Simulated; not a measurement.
Run report: LaHg₂, geometry relaxation (part 2 of 2)

Continued. System: LaHg₂ (P6/mmm, 3 atoms in the cell). Method: DFT, PBEsol, PAW with the program's default frozen-core files, scalar-relativistic, no spin polarisation; cutoff 420 eV, 9×9×10 k-mesh, Fermi–Dirac smearing of 0.05 eV. The structure derives from an entry of the Crystallography Open Database. Its volume is 0.55 times that of the source entry. It belongs to a series of runs on one base structure; here: shape and atoms relaxed at 0.55 of the volume.

Geometry of the input (Å; fractional positions):
```
4.0622  0.0000  0.0000
-2.0311  3.5180  0.0000
0.0000  0.0000  2.9823
La 0.0000  0.0000  0.0000
Hg 0.3333  0.6667  0.5000
Hg 0.6667  0.3333  0.5000
```

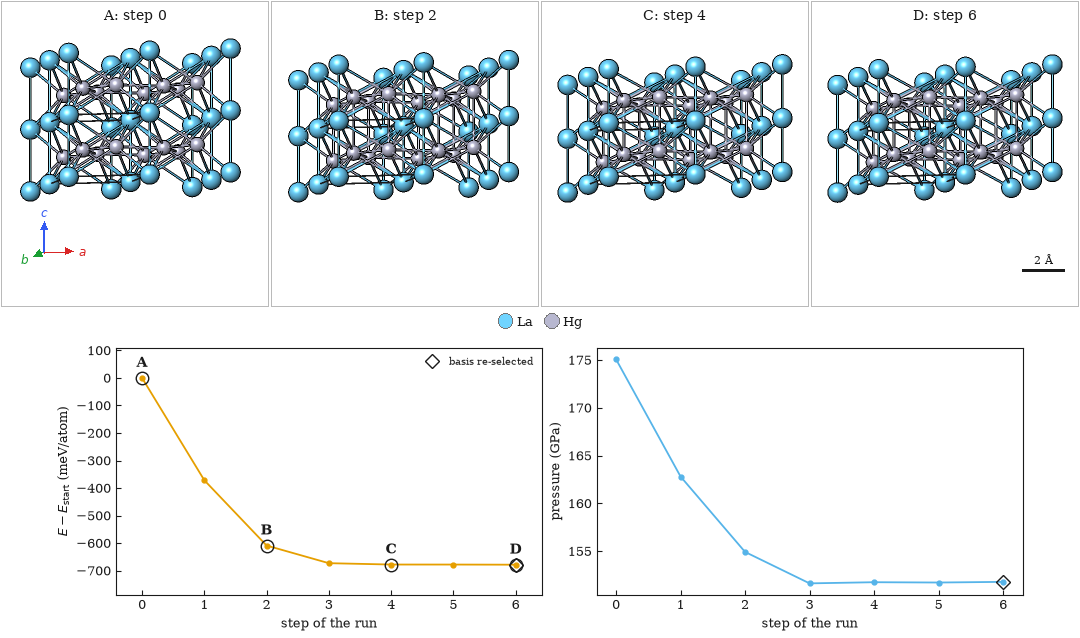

Frames of the relaxation (ball-and-stick view of the cell of the calculation, repeated 2 × 2 × 2, seen at an oblique angle) above the curves, on which the letters mark them (the first geometry is step 0 here and step 1 in the log).

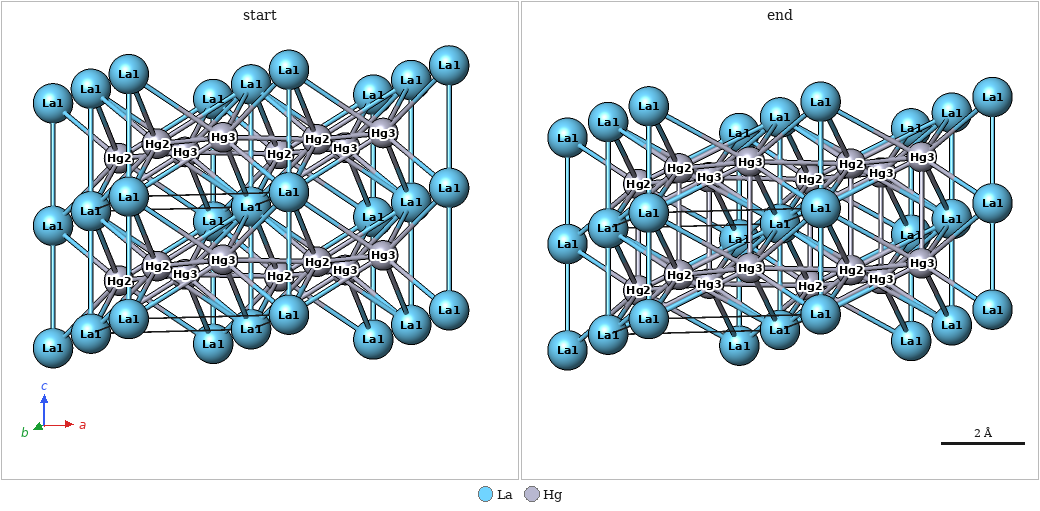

Before (left) and after (right) the relaxation, at one scale (ball-and-stick view of the cell of the calculation, repeated 2 × 2 × 2, seen at an oblique angle). The energy falls by 678 meV per atom in 5 geometry steps. All forces vanish by symmetry, so only the cell relaxes. Pressure: 175.08 GPa at the start and 151.78 GPa at the end. The atoms keep their places relative to the cell (all moves are under 0.005 Å). The drawn cell changes at constant volume: a = b 4.062 → 4.359 Å (+7.3 %), c 2.982 → 2.590 Å (−13.2 %). Among the contacts that change: La1–La1 2.982 → 2.590 Å, Hg2–Hg2 2.982 → 2.590 Å, Hg2–Hg3 2.345 → 2.517 Å, La1–Hg2 2.779 → 2.830 Å. The space group stays P6/mmm (No. 191). A last SCF at the same geometry on a re-selected plane-wave basis shifts the energy by −0.5 meV per atom. (Atoms are counted from 1 in the order of the input.)

```
basis re-selected at this cell: Δ(F+E_penalty+E_count) = -1.502e-3 eV, ΔP = +0.069 GPa vs the last step (what re-selecting the basis moved, of the pressure what is left beyond the Pulay correction that the steps carried, after the strain that the cell walked since its last selection, with what the two solves' SCF thresholds leave and, on support functions, any second-order correction that the steps lacked; it is no measure of the basis error at this ecutwfc). The dense FFT grid was sized anew with the basis: this SCF ran on 30×30×18 points, the steps before it on 30×30×20, so part of this shift can come from that change (see relax.cell in the input reference). This SCF's stress stands 6.29e-2 GPa from its target on what of the cell is left free (relax.cell.stress_tol is 4.50e-1 GPa) and its largest allowed force component is 5.24e-17 eV/Å (relax.f_tol is 1.00e-2 eV/Å): within both
SCF converged after 5 iterations
Free energy (F): -33490.574151 eV
Harris-Foulkes:  -33490.574151 eV  (|F-HF|=8.15e-10)
Internal energy: -33490.567620 eV  (E = F + TS)
E sigma→0 (E₀):  -33490.570886 eV
Entropy (-TS):   -0.006530 eV (-2.177 meV/atom)
Fermi energy:    29.592935 eV
--- Per-component energies (eV) ---
  E_band       = -150.263752
  E_kinetic    = 1462.317143
  E_local      = -3873.167237  (includes V_loc(G=0)·N_el)
  E_nonlocal   = 245.041342
  E_hartree    = 1835.637786
  E_xc         = -601.898230
  E_vxc        = -704.764753  (∫ρ·V_xc dr)
  E_paw        = -24930.718873  (= ΣΔE_a)
  E_vpaw       = -950.968240  (= ΣTr[D̂ρ^β])
  E_aug_tail   = 0.001828  (compensation charges beyond the density's cutoff)
  E_ewald      = -7628.608191
  E_core_change = 0.826812  (= ΣΔE_core)
  E_smearing   = -0.006530  (= −TS)
  E_closure    = 0.000000  (closes the sum)
  Σ components = -33490.574151   (vs F -33490.574151, Δ=0.00e0)
--- Forces (eV/Å), atoms counted from 1 ---
  atom   1  La     0.00000000     0.00000000     0.00000000
  atom   2  Hg     0.00000000    -0.00000000     0.00000000
  atom   3  Hg     0.00000000     0.00000000     0.00000000
  max |Σ_I F_I| component: 9.25e-18 eV/Å
--- Stress (GPa, compression-positive) ---
      151.816159       0.000000       0.000000
        0.000000     151.816159       0.000000
        0.000000       0.000000     151.721831
  P = ⅓ Tr σ = 151.7847 GPa (1517.847 kbar)
--- Band table (eV; the first three rows and the last of 72) ---
  k-point 0: bands = ["-87.9988", "-87.9672", "-36.6077", "-36.6077", "-36.3370", "-36.3370", "-36.2502", "-36.1998", "-3.9902", "11.3866", "11.3866", "16.6107", "17.5583", "17.6694", "17.9780", "18.8009", "18.8009", "20.3026", "20.3026", "21.2199", "21.2199", "21.5268", "21.5268", "25.4501", "25.4501", "28.4813", "29.3798", "31.5308", "31.5308", "32.5842", "33.4840"]
  k-point 1: bands = ["-87.9975", "-87.9659", "-36.6050", "-36.6050", "-36.3347", "-36.3347", "-36.2786", "-36.2270", "-3.8261", "11.5306", "11.5306", "15.9104", "17.0661", "18.1879", "18.3710", "18.7830", "18.7830", "19.9342", "19.9342", "20.9172", "20.9172", "21.5732", "21.5732", "25.9935", "25.9935", "28.5825", "30.5719", "31.4688", "31.4688", "32.6245", "33.4522"]
  k-point 2: bands = ["-87.9940", "-87.9625", "-36.5977", "-36.5977", "-36.3526", "-36.3286", "-36.3286", "-36.2980", "-3.3586", "11.9370", "11.9370", "13.3715", "18.2957", "18.4875", "18.5574", "18.5574", "19.3834", "19.3834", "19.4803", "20.3096", "20.3096", "21.4904", "21.4904", "27.2185", "27.2185", "28.8913", "31.1595", "31.1595", "32.0611", "32.7310", "33.4116"]
  k-point 71: bands = ["-87.9693", "-87.9693", "-36.6072", "-36.5124", "-36.5124", "-36.4463", "-36.4463", "-36.2836", "-1.7083", "8.5503", "12.9211", "12.9211", "17.4733", "18.1940", "18.3448", "18.3448", "19.7966", "19.7966", "20.1034", "20.7400", "20.7400", "22.2056", "25.5687", "25.5687", "27.7007", "27.7007", "29.9189", "31.8818", "31.8818", "32.6549", "33.1852"]
--- Relaxed structure (6 steps of the walk, 6 accepted, 1 SCFs on fresh bases) ---
  F+E_penalty+E_count = -33490.57415075 eV   max|allowed force component| = 5.243e-17 eV/Å   (the final SCF, on the basis selected at the relaxed cell)
  cell:  # Å, volume = 42.6194 Å³
    - [4.359055090540914, 3.4996021984164664e-35, 0.0]
    - [-2.179527545270457, 3.7750524449043072, 0.0]
    - [0.0, 0.0, 2.5899560982431686]
  atoms:
    - { symbol: La, position: [8.690475315988355e-36, 4.372043254227533e-35, 0.0] }
    - { symbol: Hg, position: [0.33333333333333326, 0.6666666666666665, 0.49999999999999994] }
    - { symbol: Hg, position: [0.6666666666666666, 0.33333333333333326, 0.49999999999999994] }
```

File rho_z.tsv:
```
# z_ang	rho[e/angstrom^3]
# format = dft-planar-average/11
# lattice	4.359055091	0.000000000	0.000000000
# lattice	-2.179527545	3.775052445	0.000000000
# lattice	0.000000000	0.000000000	2.589956098
# sites	3
# site	57	-0.000000000	0.000000000	0.000000000
# site	80	0.000000000	2.516701630	1.294978049
# site	80	2.179527545	1.258350815	1.294978049
0.000000	5.432225e-1
0.143886	5.521944e-1
0.287773	5.826803e-1
0.431659	6.561226e-1
0.575546	8.208034e-1
0.719432	1.105265e0
0.863319	1.487840e0
1.007205	1.897938e0
1.151092	2.221931e0
1.294978	2.346692e0
1.438864	2.221931e0
1.582751	1.897938e0
1.726637	1.487840e0
1.870524	1.105265e0
2.014410	8.208034e-1
2.158297	6.561226e-1
2.302183	5.826803e-1
2.446070	5.521944e-1
```

File v_z.tsv:
```
# z_ang	v_es[eV]	v_tot[eV]
# format = dft-planar-average/11
# xc	pbesol
# density_cutoff_ev	1680
# datasets	La=:simpson_from_first_knot:soft:shift=-1232590	Hg=:simpson_from_first_knot:soft:shift=-1128775
# lattice	4.359055091	0.000000000	0.000000000
# lattice	-2.179527545	3.775052445	0.000000000
# lattice	0.000000000	0.000000000	2.589956098
# sites	3
# site	57	-0.000000000	0.000000000	0.000000000
# site	80	0.000000000	2.516701630	1.294978049
# site	80	2.179527545	1.258350815	1.294978049
0.000000	1.911906e1	6.436456e0
0.143886	1.884591e1	6.129429e0
0.287773	1.805671e1	5.106047e0
0.431659	1.664370e1	3.215165e0
0.575546	1.482680e1	7.984422e-1
0.719432	1.317825e1	-1.462987e0
0.863319	1.199450e1	-3.215064e0
1.007205	1.120563e1	-4.456658e0
1.151092	1.072124e1	-5.245321e0
1.294978	1.056448e1	-5.531341e0
1.438864	1.072124e1	-5.245321e0
1.582751	1.120563e1	-4.456658e0
1.726637	1.199450e1	-3.215064e0
1.870524	1.317825e1	-1.462987e0
2.014410	1.482680e1	7.984422e-1
2.158297	1.664370e1	3.215165e0
2.302183	1.805671e1	5.106047e0
2.446070	1.884591e1	6.129429e0
```

Trajectory as extended XYZ (Å, eV, eV/Å), 7 frames, from step=1 to step=7:
```
3
Lattice="4.0622 0.0000 0.0000 -2.0311 3.5180 0.0000 0.0000 0.0000 2.9823" Properties=species:S:1:pos:R:3:forces:R:3 step=1 energy=-33488.53876 pressure_GPa=175.08
La    0.0000    0.0000    0.0000    0.0000   0.0000   0.0000
Hg    0.0000    2.3453    1.4912    0.0000   0.0000   0.0000
Hg    2.0311    1.1727    1.4912    0.0000   0.0000   0.0000
3
Lattice="4.1637 0.0000 0.0000 -2.0818 3.6058 0.0000 0.0000 0.0000 2.8387" Properties=species:S:1:pos:R:3:forces:R:3 step=2 energy=-33489.65383 pressure_GPa=162.81
La    0.0000    0.0000    0.0000    0.0000   0.0000   0.0000
Hg    0.0000    2.4039    1.4194    0.0000   0.0000   0.0000
Hg    2.0818    1.2019    1.4194    0.0000   0.0000   0.0000
3
Lattice="4.2702 0.0000 0.0000 -2.1351 3.6981 0.0000 0.0000 0.0000 2.6989" Properties=species:S:1:pos:R:3:forces:R:3 step=3 energy=-33490.36538 pressure_GPa=154.92
La    0.0000    0.0000    0.0000    0.0000   0.0000   0.0000
Hg    0.0000    2.4654    1.3494    0.0000   0.0000   0.0000
Hg    2.1351    1.2327    1.3494    0.0000   0.0000   0.0000
3
Lattice="4.3812 0.0000 0.0000 -2.1906 3.7943 0.0000 0.0000 0.0000 2.5638" Properties=species:S:1:pos:R:3:forces:R:3 step=4 energy=-33490.55767 pressure_GPa=151.63
La    0.0000    0.0000    0.0000    0.0000   0.0000   0.0000
Hg    0.0000    2.5295    1.2819    0.0000   0.0000   0.0000
Hg    2.1906    1.2648    1.2819    0.0000   0.0000   0.0000
3
Lattice="4.3563 0.0000 0.0000 -2.1782 3.7727 0.0000 0.0000 0.0000 2.5932" Properties=species:S:1:pos:R:3:forces:R:3 step=5 energy=-33490.57244 pressure_GPa=151.75
La    0.0000    0.0000    0.0000    0.0000   0.0000   0.0000
Hg    0.0000    2.5151    1.2966    0.0000   0.0000   0.0000
Hg    2.1782    1.2576    1.2966    0.0000   0.0000   0.0000
3
Lattice="4.3591 0.0000 0.0000 -2.1795 3.7751 0.0000 0.0000 0.0000 2.5900" Properties=species:S:1:pos:R:3:forces:R:3 step=6 energy=-33490.57265 pressure_GPa=151.72
La    0.0000    0.0000    0.0000    0.0000   0.0000   0.0000
Hg    0.0000    2.5167    1.2950    0.0000   0.0000   0.0000
Hg    2.1795    1.2584    1.2950    0.0000   0.0000   0.0000
3
Lattice="4.3591 0.0000 0.0000 -2.1795 3.7751 0.0000 0.0000 0.0000 2.5900" Properties=species:S:1:pos:R:3:forces:R:3 step=7 energy=-33490.57415 pressure_GPa=151.78
La    0.0000    0.0000    0.0000    0.0000   0.0000   0.0000
Hg    0.0000    2.5167    1.2950    0.0000   0.0000   0.0000
Hg    2.1795    1.2584    1.2950    0.0000   0.0000   0.0000
```

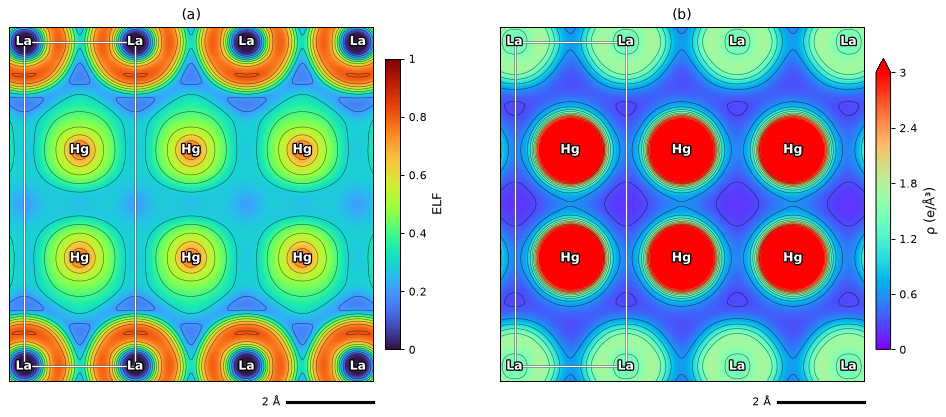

(a) electron localisation function; (b) valence charge density (pseudo) on the (110) plane of the conventional cell. The section cuts through La and Hg sites. Hg–Hg (2.52 Å): ρ at the midpoint is about 0.59 e/Å³; the ELF is about 0.25 at the midpoint (no shared electron pair). La–La (2.59 Å): the density is about 0.64 e/Å³ at the midpoint; the ELF is about 0.30 at the midpoint (no localised pair between them). La–Hg (2.83 Å): ρ at the midpoint is about 0.38 e/Å³; the ELF is about 0.20 at the midpoint (no localised pair between them). Hg–Hg (2.59 Å): ρ at the midpoint is about 0.54 e/Å³; the ELF is about 0.30 at the midpoint (no shared electron pair). Away from the nuclei the density in this plane falls to 0.21 e/Å³ at its lowest. The strong features right at La and Hg lie inside the PAW spheres (semicore, d or f shells) and say nothing about bonding. The plotted fields are those of the smooth pseudo-waves, so they aren't physical inside the PAW spheres.

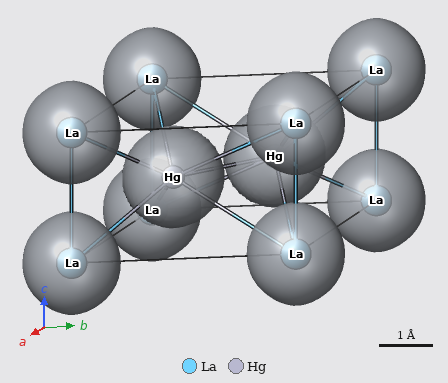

Isosurface of the valence electron density at 1 e/Å³ (grey), seen slightly off an axis. Sticks mark near contacts. The outline is the cell set on symmetry axes. At this value the density breaks into separate islands; it holds about 70 % of the electrons treated as valence (semicore included). It is pinched off along the Hg–Hg (2.52 Å), La–La (2.59 Å), La–Hg (2.83 Å) and Hg–Hg (2.59 Å) contacts. On the grid the lowest density along these lines, outside the cores, is 0.59 e/Å³ (Hg–Hg, 2.52 Å), 0.64 e/Å³ (La–La, 2.59 Å), 0.38 e/Å³ (La–Hg, 2.83 Å) and 0.54 e/Å³ (Hg–Hg, 2.59 Å).

Key numbers:

| quantity | value |
| --- | --- |
| outcome | converged |
| space group (tolerance 0.01 Å) | P6/mmm (191) |
| electrons treated | 51 |
| free energy | −33490.5742 eV |
| Fermi energy | 29.593 eV |
| pressure | 151.78 GPa |
| final volume | 42.62 Å³ |
| largest force (length of the vector) at the end | under 0.001 eV/Å |
| final cell | a = 4.359 Å, b = 4.359 Å, c = 2.590 Å, α = 90.00°, β = 90.00°, γ = 120.00° |
| wall time | 39 s |
| peak memory | 0.4 GiB |

Spin–orbit coupling is left out, which matters for Hg. The cell is under a pressure of 152 GPa at this level, so it is not at its volume of zero pressure.

Hardware used: one thread of Arm Neoverse V1. The host was shared, and the program was a development build.
